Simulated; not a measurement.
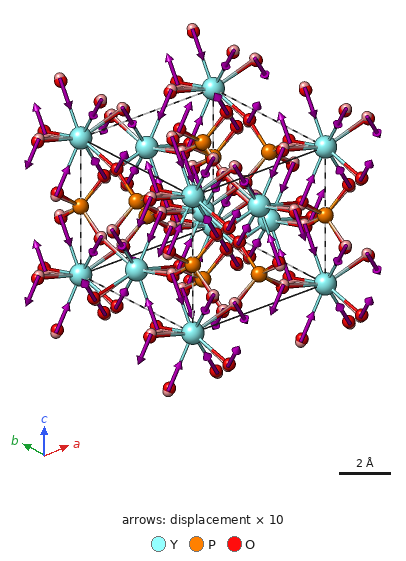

This is a relaxation of crystalline YPO$_{4}$ (set up in I4_1/amd). The starting structure is drawn faded, the final one solid; purple arrows show the displacements, magnified 10 times.

Style: ball-and-stick. Shown: the conventional cell (2 times the calculation's cell), from a free direction. Lengths and directions refer to the drawn axes.

Theory: DFT, PBE, plane-wave PAW, default files, scalar-relativistic.

Input
```yaml
crystal:
  lattice:
    - [-3.439, 3.439, 3.018]
    - [3.439, -3.439, 3.018]
    - [3.439, 3.439, -3.018]
  atoms:
    - { symbol: "Y", position: [0.75, 0.25, 0.5] }
    - { symbol: "Y", position: [0.0, 0.0, 0.0] }
    - { symbol: P, position: [0.5, 0.5, 0.0] }
    - { symbol: P, position: [0.25, 0.75, 0.5] }
    - { symbol: O, position: [0.173, 0.359, 0.814] }
    - { symbol: O, position: [0.109, 0.795, 0.686] }
    - { symbol: O, position: [0.545, 0.359, 0.186] }
    - { symbol: O, position: [0.109, 0.423, 0.314] }
    - { symbol: O, position: [0.577, 0.891, 0.686] }
    - { symbol: O, position: [0.641, 0.827, 0.186] }
    - { symbol: O, position: [0.205, 0.891, 0.314] }
    - { symbol: O, position: [0.641, 0.455, 0.814] }
kpoints:
  mp_grid: { grid: [5, 5, 5] }
scf:
  occupations: { method: fermi_dirac, width: 0.02 }
hamiltonian:
  xc: pbe
  pseudopotentials: { kind: paw }
output:
  forces: true
  stress: true
  populations: true
  efg: { quadrupole_moments_barn: { O: -0.02558 }, contact_densities: true }
relax:
  f_tol: 0.02
  max_steps: 60
```

Launched with:
```bash
dft run input.yaml --threads 1 --pin off --max-ram 2560MiB --backend cpu --events-out ev --progress --plain --runs-dir out
```

### Which element moves most?

Oxygen: up to 0.14 Å, against 0.00 Å for yttrium.

### Describe the change and its energy.

The largest moves, 0.14 Å, are those of 8 atoms (O5, O6, O7, O8 and others). O12 goes along [1 0 2]. Y and P stay in place. The cell stays as it was. Near-neighbour distances that change, for instance: Y1–O11 2.516 → 2.381 Å, Y1–O10 2.258 → 2.293 Å, P3–O10 1.537 → 1.550 Å. Among the angles between lasting bonds that change: O6–P4–O8 112.7° → 102.7°, Y2–O11–P4 163.3° → 155.0°, O6–P4–O9 107.9° → 113.0°. The space group stays I4_1/amd (No. 141). After 4 accepted moves (5 points after the start) the energy has fallen by 68.1 meV per atom. Largest force component: 1.5 eV/Å at the start, 0.01 eV/Å at the end. 1 step only repeated the SCF at the same geometry. Cost: 44 s on 1 thread of Arm Neoverse V1, with other jobs on the host, peak memory 0.49 GiB.
